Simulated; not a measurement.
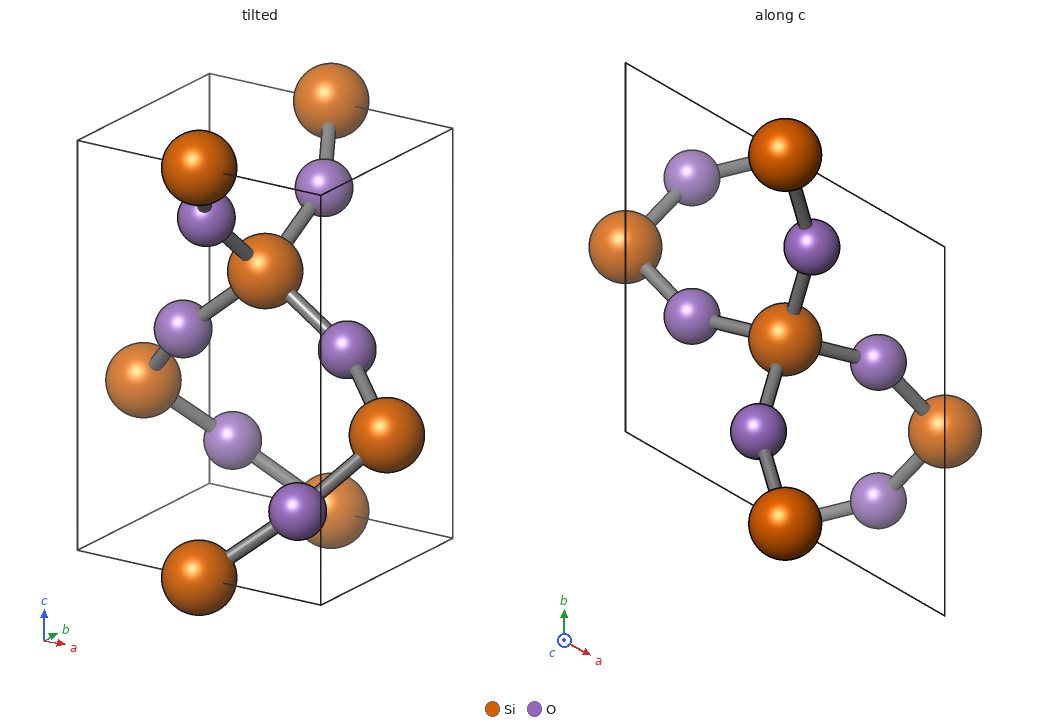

View slightly off an axis and along the c axis, drawn as a ball-and-stick model. The edges of the conventional unit cell are marked. Cell: a = 5.06 Å, b = 5.06 Å, c = 5.54 Å, α = 90.00°, β = 90.00°, γ = 120.00°.

Its origin is a structure listed in the Materials Project. Earlier steps of the study, as a rule a relaxation of our own, may have changed the cell and positions, so they can lie some per cent off the listed ones. A calculation with the program used it as input.

Caption:

Answer. The structure is one of SiO₂. It is primitive hexagonal, space group P6_422 (No. 181). There are 9 atoms in the cell: 3 Si, 6 O. Around each Si lie four O in a tetrahedral arrangement at about 1.6 Å. The O atoms are each bonded to two Si in a bent arrangement at about 1.6 Å. The bonds build a three-dimensional framework.

Electronic-structure method: DFT r2SCAN, scalar-relativistic, plane waves, PAW. Parameters: E_cut = 500 eV, a 6×6×4 mesh of k-points, Gaussian smearing of 0.02 eV, no spin polarisation.

What is the electronic character?

Answer. An insulator at this level, with a gap of 6.29 eV, indirect.

How charged are the atoms, by the Bader scheme?

Answer. Si +3.37 e; O -1.69 e.

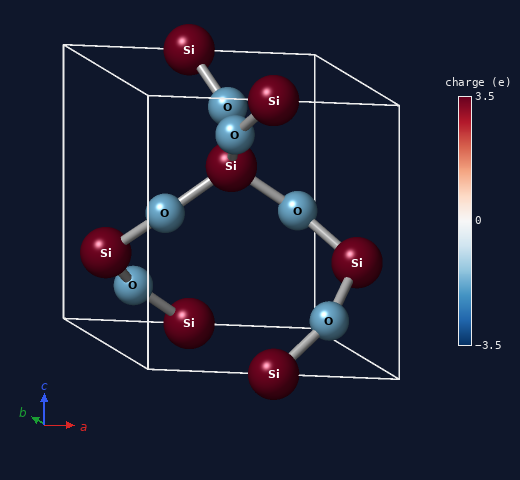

The atoms coloured by those charges. The run's cell of 9 atoms is drawn.

Has the structure come to rest?

Answer. Yes. All forces vanish to within 0.01 eV/Å. The pressure is 0.0 GPa, close to zero.

Time and hardware: the r2SCAN single point behind this (9 atoms in its input) took 1.8 min on 2 threads of Intel Xeon Platinum 8259CL (Skylake/Cascade Lake), with a peak memory of 0.96 GiB. Launch command: `dft run input.yaml --threads 2 --pin off --max-ram 5120MiB --backend cpu --events-out ev --progress --plain --runs-dir out`. The host was shared, and the program was a development build.
